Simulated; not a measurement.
## Energy of C along a shift of atoms along one path

System: C (4 atoms in the cell).
Method: DFT r2SCAN, scalar-relativistic, plane waves, PAW, no spin polarisation.

The 8 runs differ only in the geometry, by a shift of atoms along one path in a fixed cell. The shift s is measured from run 5: C3 moves along the Cartesian direction (−0.58, −0.58, 0.58), and C1, C2 and C4 with it in fixed proportion. The structure derives from an entry of the Crystallography Open Database.

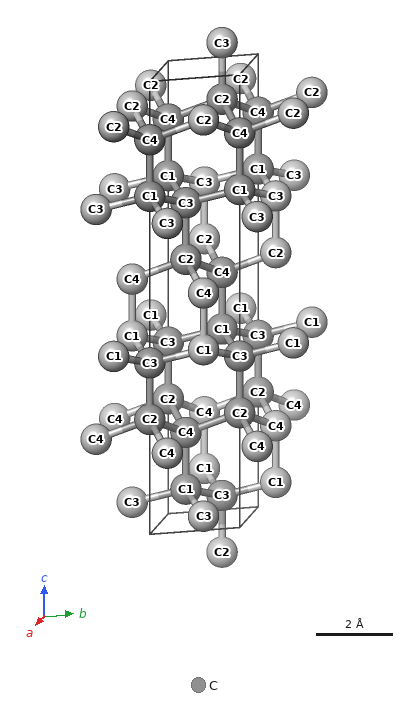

Figure 1. The structure of run 5 (ball-and-stick view of the cell 3 times as large as that of the calculation, set on its symmetry axes, seen slightly off an axis; neighbours outside the cell are drawn fainter; atoms are numbered from 1 in the order of the input). An atom can appear more than once, as a periodic image.

**Input of run 5**
```yaml
crystal:
  lattice:
    - [0.0, -1.7801417069, -1.7801417069]
    - [-1.7801417069, 0.0, -1.7801417069]
    - [1.7801417069, 1.7801417069, -3.5602834138]
  atoms:
    - { symbol: C, position: [0.7463511234, 0.7463511234, 0.7609460789] }
    - { symbol: C, position: [0.2536488766, 0.2536488766, 0.2390539211] }
    - { symbol: C, position: [0.3786488766, 0.3786488766, 0.8640539211] }
    - { symbol: C, position: [0.8713511234, 0.8713511234, 0.3859460789] }
basis:
  ecutwfc: 500
kpoints:
  mp_grid: { grid: [12, 12, 10] }
hamiltonian:
  xc: r2scan
scf:
  occupations: { method: gaussian, width: 0.05 }
output:
  forces: true
  stress: true
  eigenvalues: true
```

Command:
```bash
dft run input.yaml --threads 2 --pin off --max-ram 5120MiB --backend cpu --events-out ev --progress --plain --runs-dir out
```

Run 6 differs from it as follows:
```diff
-    - { symbol: C, position: [0.7463511234, 0.7463511234, 0.7609460789] }
-    - { symbol: C, position: [0.2536488766, 0.2536488766, 0.2390539211] }
-    - { symbol: C, position: [0.3786488766, 0.3786488766, 0.8640539211] }
-    - { symbol: C, position: [0.8713511234, 0.8713511234, 0.3859460789] }
+    - { symbol: C, position: [0.7439185389, 0.7439185389, 0.7682434648] }
+    - { symbol: C, position: [0.2560814611, 0.2560814611, 0.2317565352] }
+    - { symbol: C, position: [0.3810814611, 0.3810814611, 0.8567565352] }
+    - { symbol: C, position: [0.8689185389, 0.8689185389, 0.3932434648] }
```

**Results, with one run withheld**

```tsv
run	shift s of C3 (Å)	free energy per atom, from the lowest run given (meV)	pressure (GPa)	gap on the mesh (eV)	force along the path (eV/Å)
1	−0.1650	501.88	7.35	2.73	33.078
2	−0.1050	121.96	1.86	3.90	17.235
3	−0.0300	0.00	0.12	4.36	−4.364
4	−0.0150	24.52	0.47	4.26	−8.706
5	0.0000	65.24	1.05	4.10	−13.003
6	0.0300	?	?	?	?
7	0.0450	282.16	4.16	3.37	−25.414
8	0.0600	384.83	5.65	3.06	−29.321
```

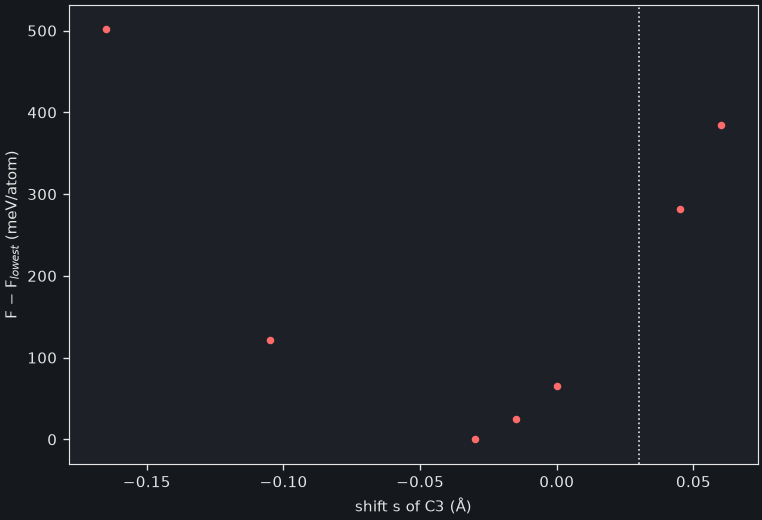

Figure 2. Free energy per atom of the runs given; the dotted line marks run 6.

Fit the runs given and predict run 6.

A cubic polynomial in the coordinate, fitted to the 7 runs given, misses them by at most 1.09 meV per atom. With x = s + 0.0300, it reads F = 0.99233 + 1050.8 x + 35601 x² + 2410.5 x³ (meV per atom). At run 6 it gives 192.72 meV per atom, and the run itself gives 194.39. The slope of the fit gives a force −dF/ds of −21.396 eV/Å along the path (summed over the atoms that move), and the printed forces give −21.379 eV/Å. The fit has its minimum at s = −0.0448 Å. The fit misses that run by 1.67 meV per atom. The gap on the mesh lies between 2.73 eV (run 1) and 4.36 eV (run 3); run 6 has 3.65 eV. These are gaps of this functional on this mesh, which can miss the band edges; they aren't the measured gap.

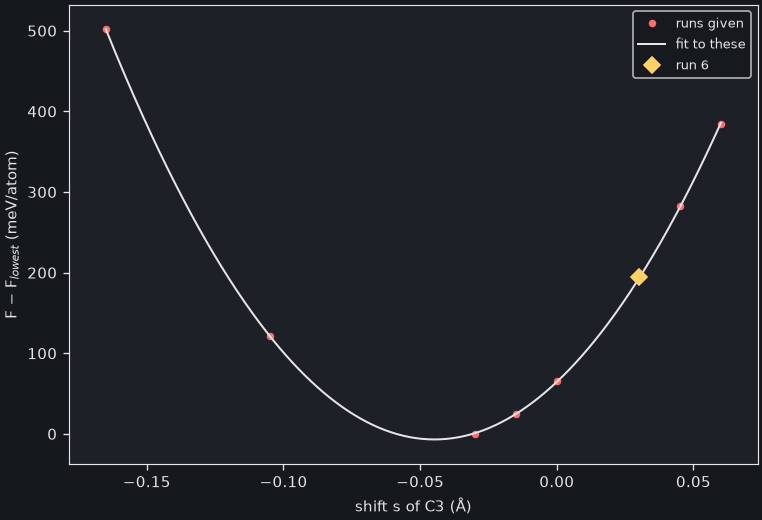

Figure 3. The fit and the withheld run.

**Output, shortened to warnings, some set-up lines, iterations and results (run 6)**
```
Warning: the atoms were moved onto the symmetric positions of the space group found under crystal.symmetry.tolerance 1.0e-5 (fractional; no operation is sought that the atoms, as they stand in a round, miss by more than twice it, and no atom is moved by as much as it), and the run uses the moved positions. Before a round's move an operation carried an atom to 2.31e-6 Å from where it should land, …
Warning: crystal.symmetry: narrowed to the stabiliser of the k-point mesh — unitary ops 12 → 4; excluded 8 operations that carry a point of the 12×12×10 mesh (shift [0, 0, 0]) off the mesh (the run samples exactly the mesh kpoints.mp_grid names, as under crystal.symmetry.detect: false, and its converged state has the mesh's symmetry, not the crystal's; ε∞, the Born charges and the force constants …
Basis set: ecut = 500 eV, 555 PW (Γ), exchange–correlation on 80×80×128 points (64 copies of the dense FFT grid, shifted against one another)
Symmetry: 4 space group operations
k-points: 398 of 1440
Initial density: superposition of atomic densities (neutral atoms: chi_scale 0, normalization atom), corrected by the library's trained network
[...]
SCF iter   1: F=—  HF=-1005.299164 eV  |F-HF|=—  |Δ(HF+E_count)|=         —  Δρ=8.56e-3  dr2=4.65e-3  dr2_τ=7.73e-1  ethr=1.77e-3  ⟨swp⟩=5.7  Hψ=28440  notcnv=0
SCF iter   2: F=—  HF=-1005.412554 eV  |F-HF|=—  |Δ(HF+E_count)|=   1.13e-1  Δρ=5.39e-3  dr2=1.84e-3  dr2_τ=1.06e-4  ethr=2.90e-5  ⟨swp⟩=2.0  Hψ=12738  notcnv=0
SCF iter   3: F=—  HF=-1005.412751 eV  |F-HF|=—  |Δ(HF+E_count)|=   1.97e-4  Δρ=1.59e-3  dr2=2.43e-4  dr2_τ=4.16e-5  ethr=1.15e-5  ⟨swp⟩=2.5  Hψ=8100  notcnv=0
SCF iter   4: F=—  HF=-1005.412767 eV  |F-HF|=—  |Δ(HF+E_count)|=   1.65e-5  Δρ=4.86e-4  dr2=1.72e-5  dr2_τ=1.87e-6  ethr=1.52e-6  ⟨swp⟩=2.5  Hψ=7399  notcnv=0
SCF iter   5: F=—  HF=-1005.412772 eV  |F-HF|=—  |Δ(HF+E_count)|=   4.57e-6  Δρ=1.20e-4  dr2=9.64e-7  dr2_τ=1.38e-7  ethr=1.07e-7  ⟨swp⟩=2.3  Hψ=7818  notcnv=0
SCF iter   6: F=-1005.412773 eV  HF=-1005.412772 eV  |F-HF|=1.41e-8  |Δ(HF+E_count)|=   9.05e-7  Δρ=1.52e-5  dr2=1.45e-8  dr2_τ=2.60e-9  ethr=6.25e-10  ⟨swp⟩=3.5  Hψ=20350  …
SCF 1 converged in 6 iterations: F = -1005.412773 eV  dr2 = 1.45e-8
SCF converged after 6 iterations
Free energy (F): -1005.412773 eV
Harris-Foulkes:  -1005.412772 eV  (|F-HF|=1.41e-8)
Internal energy: -1005.412773 eV  (E = F + TS)
E sigma→0 (E₀):  -1005.412773 eV
Fermi energy:    15.804384 eV
--- Per-component energies (eV) ---
  E_band       = 62.080390
  E_kinetic    = 369.035642
  E_local      = -241.405938  (includes V_loc(G=0)·N_el)
  E_nonlocal   = 105.300988
  E_hartree    = 53.245215
  E_xc         = -191.777792
  E_vxc        = -265.054755  (∫ρ·V_xc dr)
  E_paw        = -402.896692  (= ΣΔE_a)
  E_vpaw       = -26.295183  (= ΣTr[D̂ρ^β])
  E_aug_tail   = 0.000018  (compensation charges beyond the density's cutoff)
  E_vtau       = 14.009307  (kinetic-family band-sum trace: ∫τ·v_τ [+ j·A + Jᵃ·Aᵃ] dr)
  E_ewald      = -696.815118
  E_core_change = -0.099095  (= ΣΔE_core)
  E_smearing   = -0.000000  (= −TS)
  E_closure    = -0.000000  (closes the sum)
  Σ components = -1005.412773   (vs F -1005.412773, Δ=0.00e0)
--- Forces (eV/Å), atoms counted from 1 ---
  atom   1  C     -3.00044906    -3.00044906     3.00045268
  atom   2  C      3.17107487     3.17107487    -3.17107728
  atom   3  C      3.00044906     3.00044906    -3.00045268
  atom   4  C     -3.17107487    -3.17107487     3.17107728
  max |Σ_I F_I| component: 4.44e-16 eV/Å
--- Stress (GPa, compression-positive) ---
        2.900517      -3.423216       3.423218
       -3.423216       2.900517       3.423218
        3.423218       3.423218       2.900730
  P = ⅓ Tr σ = 2.9006 GPa (29.006 kbar)
```

The program warns: the structure was made exactly symmetric; the k-point mesh lowers the symmetry that the run can use.

Timing: 8 timed runs behind this (r2SCAN single point; inputs of 4 atoms) took 5.4 to 8.5 s of wall time each (median 6.6 s), on 2 threads of virtual AMD Turin (Zen 5). The hosts were shared, so the times are rough. The program was a development build.
